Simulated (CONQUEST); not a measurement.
System: LaBiS₂O, space group P4/nmm (No. 129).

Starting cell:
```yaml
crystal:
  lattice:
    - [4.05550, 0.00000, 0.00000]
    - [0.00000, 4.05550, 0.00000]
    - [0.00000, 0.00000, 14.17327]
  atoms:
    - { symbol: Bi, position: [0.00000, 0.50000, 0.86777] }
    - { symbol: Bi, position: [0.50000, 0.00000, 0.13223] }
    - { symbol: La, position: [0.50000, 0.00000, 0.58774] }
    - { symbol: La, position: [0.00000, 0.50000, 0.41226] }
    - { symbol: S, position: [0.00000, 0.50000, 0.69020] }
    - { symbol: S, position: [0.50000, 0.00000, 0.30980] }
    - { symbol: S, position: [0.50000, 0.00000, 0.89002] }
    - { symbol: S, position: [0.00000, 0.50000, 0.10998] }
    - { symbol: O, position: [0.50000, 0.50000, 0.50000] }
    - { symbol: O, position: [0.00000, 0.00000, 0.50000] }
```

Method: DFT in numerical atomic orbitals with pseudopotentials, no spin polarisation; energies at scaled volumes of the given cell, shape and fractions fixed, counted from the fit's minimum, third-order Birch-Murnaghan fit (CONQUEST 1.3). Level: PBE.

- k mesh: 7×7×2
- occupations: Fermi–Dirac
- smearing width: 0.05 eV
- potentials: PseudoDojo NC PBE
- program settings: basis SZP, grid points 48,48,160

What does the calculation give for the energy and pressure against volume? The volume takes the values 21.91, 22.38, 22.84, 23.31, 23.78, 24.24, 24.71 Å³/atom.

A third-order Birch–Murnaghan fit gives V0 = 24.64 Å³/atom, B0 = 78.5 GPa and B′ = 4.2. The energy falls from 90.62 meV/atom at volume 21.91 Å³/atom to 0.07 meV/atom at 24.71 Å³/atom. The pressure falls from 11.84 GPa at volume 21.91 Å³/atom to −0.19 GPa at 24.71 Å³/atom, and changes sign near 24.65 Å³/atom.

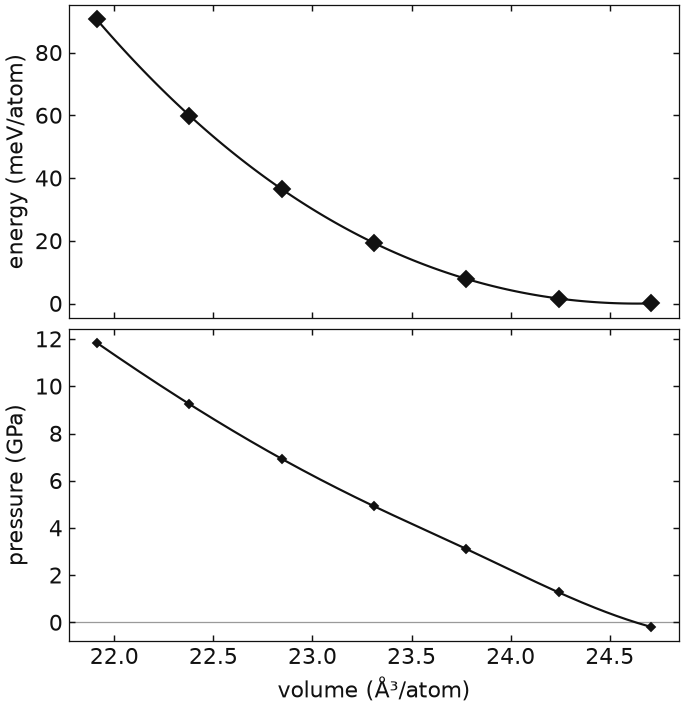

Note: the fit and the printed pressures may not fully agree, or the minimum may lie near the end of the range; small atomic basis; spin-orbit coupling left out, heavy elements; the atomic fractions, and in a volume scan the shape, are frozen while scaling, which makes layered, chain and framework solids too stiff.

Timing: the PBE equation of state behind this took 24 min of wall time on one thread of Intel Xeon Platinum 8488C (Sapphire Rapids). The host was shared with other jobs.
